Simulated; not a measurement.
## Electronic structure of AlGa3N4 in real space

```
CELL_PARAMETERS angstrom
4.46534 0.00000 0.00000
0.00000 4.46534 0.00000
0.00000 0.00000 4.46534
ATOMIC_POSITIONS crystal
Al 0.50000 0.50000 0.50000
Ga 0.00000 0.00000 0.50000
Ga 0.00000 0.50000 0.00000
Ga 0.50000 0.00000 0.00000
N 0.25536 0.25535 0.74465
N 0.25536 0.74464 0.25536
N 0.74465 0.25536 0.25536
N 0.74465 0.74464 0.74464
```

Space group P-43m; a structure from a database of computed crystals, not necessarily the ambient phase; changed on purpose from its base cell (all atoms moved at random, sigma 0.05 A a component; relaxed back).

Theory: DFT r2SCAN, scalar-relativistic, plane waves, PAW.

In a PAW calculation such maps are meaningful between the atoms, not at the nuclei.

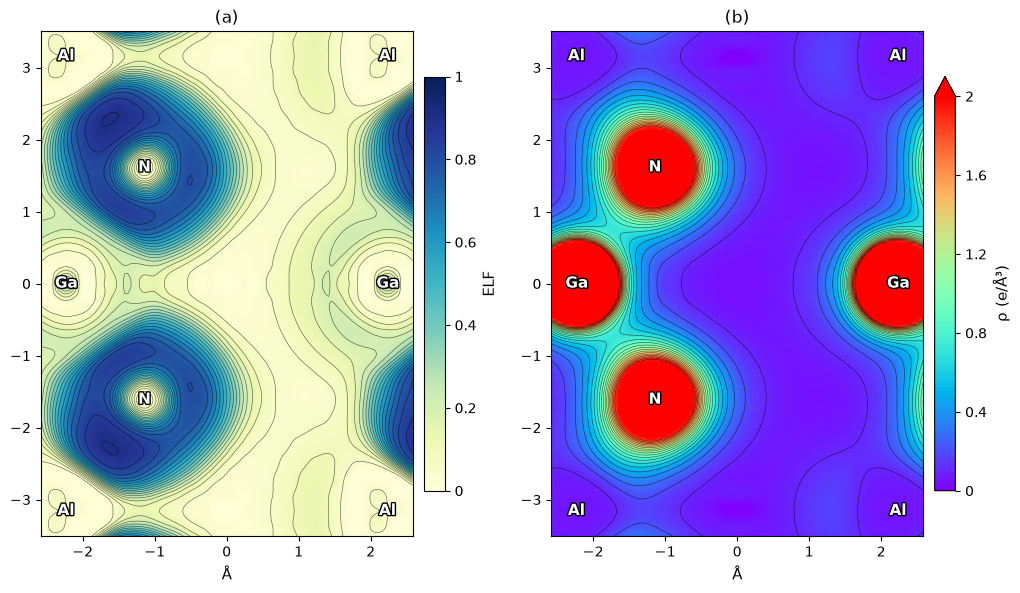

Figure 1. (a) ELF; (b) valence electron density on the (11̄0) plane of the conventional cell.

Question: Read the bonding off the picture.

Answer: The plane passes through Al, Ga and N nuclei.
Al–N (1.89 Å): ρ is about 0.7 e/Å³ halfway; the ELF peaks at about 0.90 between the atoms, as expected for a shared but strongly polarised pair.
Ga–N (1.95 Å): ρ is about 0.74 e/Å³ halfway; the ELF peaks at about 0.85 in the valence shell of N, 0.7 Å from its nucleus, and is about 0.45 at the midpoint.
The density dies away to nearly zero in the voids.

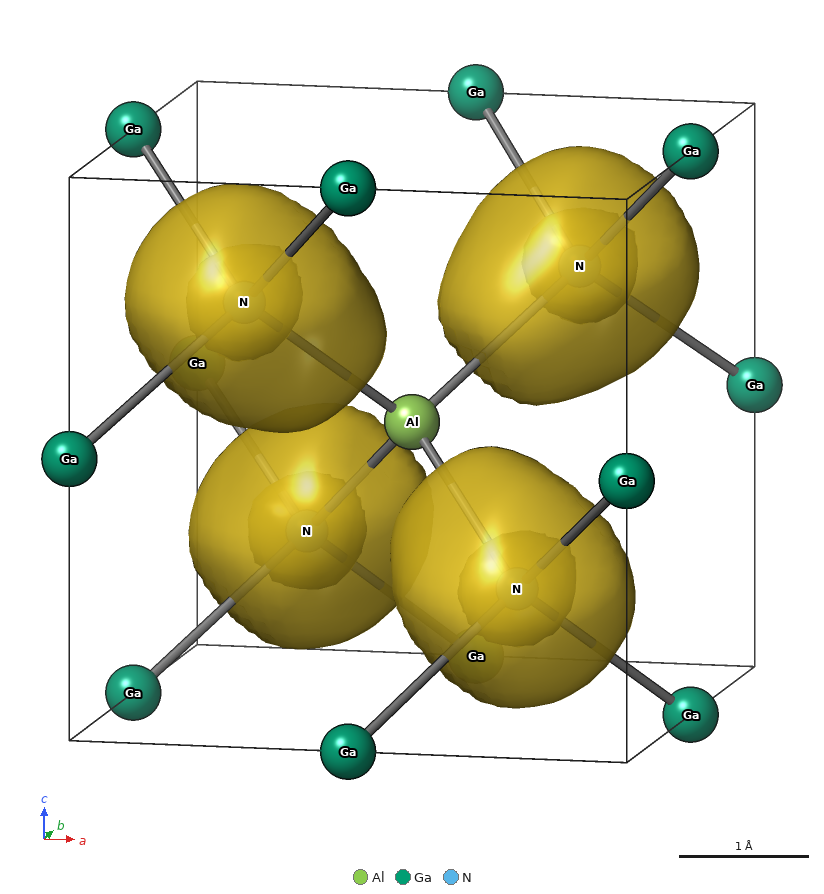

Figure 2. Isosurface of the ELF at 0.7 (yellow), seen slightly off an axis. Only the valence region is drawn (cores and ρ < 0.01 e/Å³ removed). Sticks mark near contacts.

Question: Identify the bonds, lone pairs and shells in this picture.

Answer: The ELF exceeds this value in four regions on N in which the atom's valence shell and bonds are merged, counted in one cell of 8 atoms. Any copies at cell faces, edges or corners count once.

Question: Does the calculation make it a metal, or give it a gap?

Answer: It is gapped, with a Kohn–Sham gap of 2.8 eV on the k-point mesh, an upper bound to the gap of this method.

Timing: the r2SCAN relaxation behind this (8 atoms in its input) needed 2 min (wall time) on 2 threads of Intel Xeon 6975P-C (Granite Rapids), with a peak memory of 0.98 GiB. The command was `dft run input.yaml --threads 2 --pin off --max-ram 5120MiB --backend cpu --events-out ev --progress --plain --runs-dir out`. The host was shared, and the program was a development build.
